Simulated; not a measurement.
## Single-point calculation, with input and output: AlCu$_{3}$

The run: single-point calculation of AlCu$_{3}$ (R-3m, 4 atoms in the cell). Method and program: DFT r2SCAN, scalar-relativistic, plane waves, PAW, no spin polarisation.

The structure derives from a Materials Project entry. It belongs to a series of runs on one base structure; here: ratio of the length along [111] to the lengths across it x 0.71, volume and fractional coordinates fixed. Figures and captions count atoms from 1; the log counts them from 0 in places.

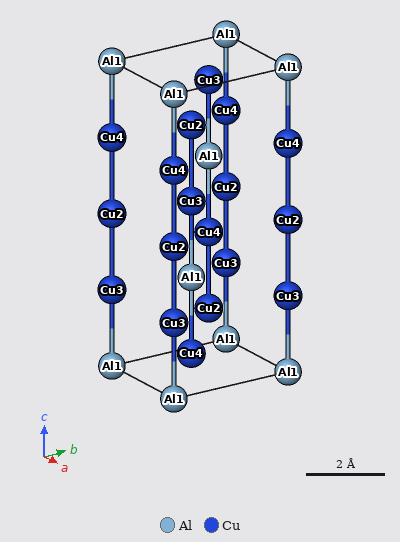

*The input geometry (ball-and-stick view of the cell 3 times as large as that of the calculation, set on its symmetry axes, seen slightly off an axis; atoms are numbered from 1 in the order of the input).*

Near neighbours in the crystal (not all of them lie inside the picture): Al has 2 Cu at 1.99 Å; Cu has 2 Cu at 1.99 Å; Cu has 1 Al at 1.99 Å and 1 Cu at 1.99 Å.

**Summary**

- outcome: converged
- space group (tolerance 0.01 Å): R-3m (166)
- electrons treated: 60
- free energy: −20430.4534 eV
- Fermi energy: 15.584 eV
- gap on the k-point mesh: none (metallic)
- pressure: 32.07 GPa
- largest force (length of the vector): 0.508 eV/Å
- hardware: 1 thread of an x86-64 CPU, shared host
- wall time: 47 s
- peak memory: 0.99 GiB

The cell is under a pressure of 32 GPa at this level, so it is not at its volume of zero pressure.

**Input**
```yaml
crystal:
  lattice:
    - [-0.6264494519, 2.6138063339, 2.6138063339]
    - [2.6138063339, -0.6264494519, 2.6138063339]
    - [2.6138063339, 2.6138063339, -0.6264494519]
  atoms:
    - { symbol: Al, position: [0.0, 0.0, 0.0] }
    - { symbol: Cu, position: [0.5, 0.5, 0.5] }
    - { symbol: Cu, position: [0.25, 0.25, 0.25] }
    - { symbol: Cu, position: [0.75, 0.75, 0.75] }
basis:
  ecutwfc: 500
kpoints:
  mp_grid: { grid: [16, 16, 16] }
hamiltonian:
  xc: r2scan
scf:
  occupations: { method: gaussian, width: 0.15 }
output:
  forces: true
  stress: true
  eigenvalues: true
```

**The program's output**
```
Engine: dft, x86_64-unknown-linux-gnu
Pseudopotentials: kind: paw
Pseudopotential: Al, paw, valence charge 3, recommended cutoff 500 eV (meta_gga), Al.paw
Pseudopotential: Cu, paw, valence charge 19, recommended cutoff 500 eV (meta_gga), Cu.paw
Functional definition: r2SCAN
  parameter k0 = 0.174
  parameter k1 = 0.065
  parameter a1 = 4.9479
  exchange = r2scan_x(k0 = k0, k1 = k1, a1 = a1)
  correlation = r2scan_c
Crystal: 4 atoms, lattice volume = 48.309 Å³
Basis set: ecut = 500 eV, 1209 PW (Γ), exchange–correlation on 120×120×120 points (64 copies of the dense FFT grid, shifted against one another)
Bands: 36, of which v1, the nominal top of the filled ones, is band 30 counted from 1 (29 counted from 0)
Symmetry: 12 space group operations
Space group: R-3m (ITA 166), of the structure as read, at distance tolerance 3.6e-5 Å
k-points: 417 of 4096
Non-local potential: Al, projectors of the file, l = 0: 2, l = 1: 2, l = 2: 1
Non-local potential: Cu, projectors of the file, l = 0: 3, l = 1: 2, l = 2: 3, l = 3: 1
PAW form: soft (Blöchl's): semilocal exchange-correlation on the pseudo side does not see the compensation charge
PAW frozen core: Al, regenerated for the run's functional (the file was generated under x = pbe(κ = 0.804, μ = 0.2195149727645171), c = pbe(β = 0.06672455060314922))
PAW frozen core: Cu, regenerated for the run's functional (the file was generated under x = pbe(κ = 0.804, μ = 0.2195149727645171), c = pbe(β = 0.06672455060314922))
PAW one-centre angular grid: Al, 302 points (default); XC on 160 Gauss nodes
PAW one-centre angular grid: Cu, 590 points (default); XC on 160 Gauss nodes
Initial density: superposition of atomic densities (neutral atoms: chi_scale 0, normalization atom), corrected by the library's trained network
Initial wavefunctions: pseudopotential atomic-orbital guess
Functional: x = r2scan, c = r2scan; τ floored in thin density (d = 2e-4 eV/Å³)
SCF iter   1: F=—  HF=-20430.498065 eV  |F-HF|=—  |Δ(HF+E_count)|=         —  Δρ=3.73e-2  dr2=3.89e-1  dr2_τ=1.69e-2  ethr=1.77e-3  ⟨swp⟩=5.3  Hψ=54085  notcnv=0
preconditioner: auto → Kerker (q_TF=auto, 2.829 Å⁻¹)  [metal: Δε(μ)=0.003 eV  Ē_g=9.605 eV  σ=0.150 eV  W_gap=0.01  n_scr=20 (ndim 8)  ℏωp=32.1 eV  f_vac=0.000  D(μ)=1.26/eV (n_scr^D=6)]
SCF iter   2: F=—  HF=-20430.485951 eV  |F-HF|=—  |Δ(HF+E_count)|=   1.21e-2  Δρ=1.18e-2  dr2=2.73e-2  dr2_τ=3.66e-3  ethr=6.48e-4  ⟨swp⟩=2.0  Hψ=27401  notcnv=0  defer=470
SCF iter   3: F=—  HF=-20430.459136 eV  |F-HF|=—  |Δ(HF+E_count)|=   2.68e-2  Δρ=8.65e-3  dr2=2.65e-2  dr2_τ=1.37e-4  ethr=4.55e-5  ⟨swp⟩=2.0  Hψ=29079  notcnv=0  defer=470
SCF iter   4: F=—  HF=-20430.453043 eV  |F-HF|=—  |Δ(HF+E_count)|=   6.09e-3  Δρ=1.28e-3  dr2=8.53e-4  dr2_τ=3.22e-5  ethr=4.42e-5  ⟨swp⟩=1.7  Hψ=19703  notcnv=0  defer=469
SCF iter   5: F=—  HF=-20430.453722 eV  |F-HF|=—  |Δ(HF+E_count)|=   6.79e-4  Δρ=2.44e-3  dr2=1.68e-3  dr2_τ=1.10e-5  ethr=1.42e-6  ⟨swp⟩=2.0  Hψ=26815  notcnv=0  defer=469
SCF iter   6: F=—  HF=-20430.453416 eV  |F-HF|=—  |Δ(HF+E_count)|=   3.07e-4  Δρ=4.42e-4  dr2=9.98e-5  dr2_τ=1.58e-6  ethr=1.42e-6  ⟨swp⟩=2.0  Hψ=22682  notcnv=0  defer=468
SCF iter   7: F=—  HF=-20430.453403 eV  |F-HF|=—  |Δ(HF+E_count)|=   1.33e-5  Δρ=2.48e-4  dr2=2.65e-5  dr2_τ=1.56e-7  ethr=1.66e-7  ⟨swp⟩=1.0  Hψ=14725  notcnv=0  defer=467
SCF iter   8: F=—  HF=-20430.453400 eV  |F-HF|=—  |Δ(HF+E_count)|=   2.72e-6  Δρ=2.85e-5  dr2=3.10e-7  dr2_τ=7.26e-9  ethr=4.41e-8  ⟨swp⟩=2.0  Hψ=21111  notcnv=0  defer=467
SCF iter   9: F=-20430.453400 eV  HF=-20430.453400 eV  |F-HF|=1.51e-8  |Δ(HF+E_count)|=   7.83e-9  Δρ=7.04e-6  dr2=1.85e-8  dr2_τ=2.57e-10  ethr=1.67e-10  ⟨swp⟩=7.4  Hψ=67993  notcnv=0
SCF 1 converged in 9 iterations: F = -20430.453400 eV  dr2 = 1.85e-8
  greatest PAW one-centre occupation: 1.000 electrons in one spin orbital (limit 2), on the Cu atom at site 1 (counted from 0), in its partial waves of l = 0
SCF converged after 9 iterations
Free energy (F): -20430.453400 eV
Harris-Foulkes:  -20430.453400 eV  (|F-HF|=1.51e-8)
Internal energy: -20430.439667 eV  (E = F + TS)
E sigma→0 (E₀):  -20430.446534 eV
Entropy (-TS):   -0.013733 eV (-3.433 meV/atom)
Fermi energy:    15.583762 eV
--- Per-component energies (eV) ---
  E_band       = -1249.588300
  E_kinetic    = 931.476777
  E_local      = -14295.806935  (includes V_loc(G=0)·N_el)
  E_nonlocal   = 1205.885758
  E_hartree    = 6389.033567
  E_xc         = -290.824758
  E_vxc        = -410.155123  (∫ρ·V_xc dr)
  E_paw        = -5514.061088  (= ΣΔE_a)
  E_vpaw       = -1488.248179  (= ΣTr[D̂ρ^β])
  E_aug_tail   = 0.000458  (compensation charges beyond the density's cutoff)
  E_vtau       = 29.194624  (kinetic-family band-sum trace: ∫τ·v_τ [+ j·A + Jᵃ·Aᵃ] dr)
  E_ewald      = -8855.180014
  E_core_change = -0.963432  (= ΣΔE_core)
  E_smearing   = -0.013733  (= −TS)
  E_closure    = -0.000000  (closes the sum)
  Σ components = -20430.453400   (vs F -20430.453400, Δ=0.00e0)
--- Forces (eV/Å), atoms counted from 1 ---
  atom   1  Al    -0.00000000     0.00000000     0.00000000
  atom   2  Cu     0.00000000     0.00000000     0.00000000
  atom   3  Cu    -0.29353124    -0.29353124    -0.29353124
  atom   4  Cu     0.29353124     0.29353124     0.29353124
  max |Σ_I F_I| component: 5.55e-17 eV/Å
--- Stress (GPa, compression-positive) ---
       32.074608      51.289436      51.289436
       51.289436      32.074608      51.289436
       51.289436      51.289436      32.074608
  P = ⅓ Tr σ = 32.0746 GPa (320.746 kbar)
--- Band table (eV; the first three rows and the last of 417) ---
  k-point 0: bands = ["-102.1539", "-102.1487", "-101.6249", "-58.3821", "-58.2859", "-57.8420", "-57.8420", "-57.8323", "-57.8323", "-57.5786", "-57.3680", "-57.3680", "4.1348", "9.7460", "9.8042", "9.8042", "10.0126", "10.0126", "10.1900", "11.3856", "11.3856", "11.8512", "11.8512", "12.1130", "12.1130", "12.6174", "12.7968", "12.7968", "17.9589", "18.0521", "18.0521", "18.3293", "18.7972", "18.7972", "21.7699", "24.0659"]
  k-point 1: bands = ["-102.1539", "-102.1488", "-101.6250", "-58.3823", "-58.2858", "-57.8419", "-57.8419", "-57.8324", "-57.8324", "-57.5786", "-57.3680", "-57.3679", "4.1843", "9.7292", "9.7733", "9.8207", "10.0035", "10.0507", "10.2109", "11.3621", "11.3842", "11.8165", "11.8333", "12.0909", "12.1649", "12.6128", "12.7837", "12.7971", "17.0091", "17.8739", "18.0057", "18.6436", "18.9184", "19.7468", "21.6523", "23.6932"]
  k-point 2: bands = ["-102.1538", "-102.1488", "-101.6250", "-58.3828", "-58.2853", "-57.8418", "-57.8416", "-57.8327", "-57.8326", "-57.5787", "-57.3680", "-57.3677", "4.3323", "9.6877", "9.7136", "9.8703", "9.9494", "10.1315", "10.2808", "11.2990", "11.3724", "11.7542", "11.7844", "12.0266", "12.2716", "12.6024", "12.7459", "12.7982", "15.8774", "17.7195", "17.9311", "19.0090", "19.2135", "20.7936", "21.6162", "22.9762"]
  k-point 416: bands = ["-102.1523", "-102.1497", "-101.6255", "-58.3871", "-58.2820", "-57.8405", "-57.8405", "-57.8371", "-57.8371", "-57.5788", "-57.3651", "-57.3651", "8.7845", "9.1428", "9.5985", "10.1758", "10.1758", "10.5910", "10.5910", "10.9204", "10.9204", "11.3446", "11.4351", "11.4351", "12.1885", "12.1885", "12.7894", "12.7894", "13.1040", "16.2931", "16.2931", "16.3482", "16.7476", "16.7476", "18.1549", "29.0136"]
```

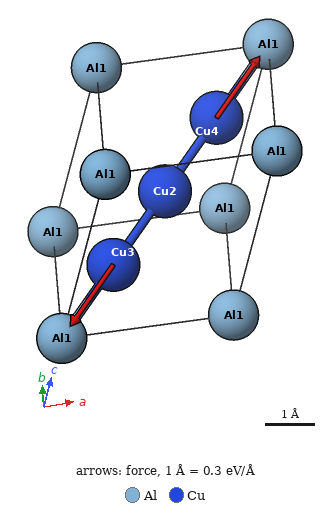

*Forces on the atoms as red arrows (ball-and-stick view of the cell of the calculation, seen at an oblique angle; atoms are numbered from 1 in the order of the input).*

The largest act on Cu3, Cu4 (0.51 eV/Å). The geometry is not a stationary point of this energy.

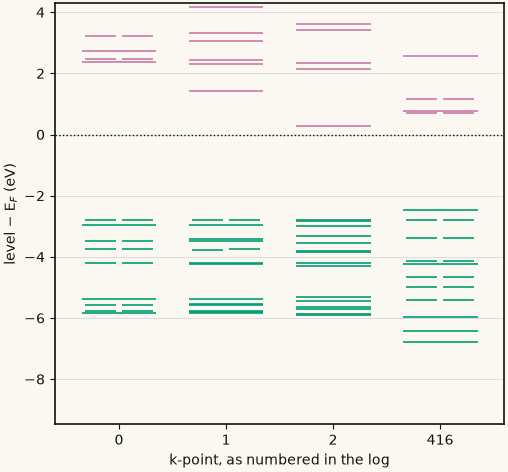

*Kohn–Sham levels near the Fermi level (dotted) at the few k-points that the log prints; levels within 0.02 eV of each other stand side by side.*

The system is metallic on the full mesh.
